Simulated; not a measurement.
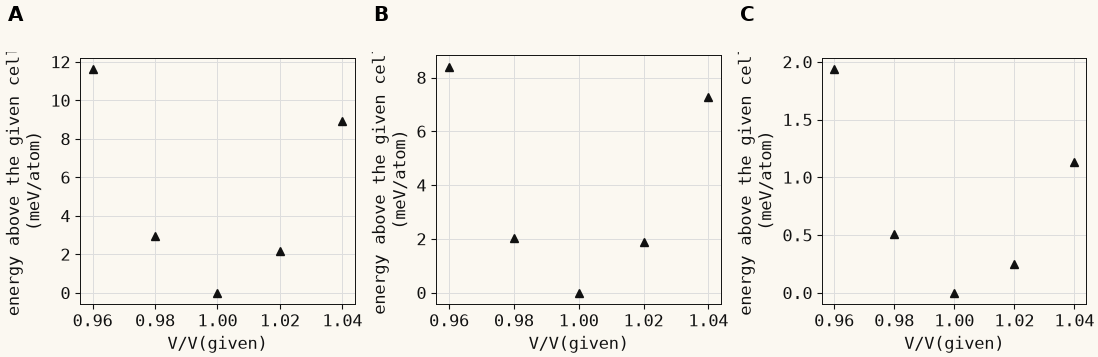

Each panel shows the energy above the given cell against V/V(given) for one of these solids: SiSe₂, Ibam (No. 72), 28.4 Å³/atom; YSe, Fm-3m (No. 225), 23.7 Å³/atom; ZnS, F-43m (No. 216), 19.3 Å³/atom.

Calculation: plane-wave density functional theory, PAW datasets, Gaussian smearing 0.05 eV: equation of state, the given zero-pressure cell scaled in volume with shape and atoms relaxed (as far as symmetry leaves them free). Level: r2SCAN with D4, no spin polarisation. The state reached is without moments.

Question: Which panel belongs to which solid?

Answer: A is YSe (energy above the given cell from 0.00 meV/atom to 11.60 meV/atom); B is ZnS (energy above the given cell from 0.00 meV/atom to 8.40 meV/atom); C is SiSe₂ (energy above the given cell from 0.00 meV/atom to 1.94 meV/atom).

Timing: 15 of the runs behind this (inputs of 2 to 6 atoms) took 1.2 to 42 s of wall time each (median 1.4 s), on 4 threads of Arm Neoverse V1. The hosts were shared with other jobs. The program was a development build.
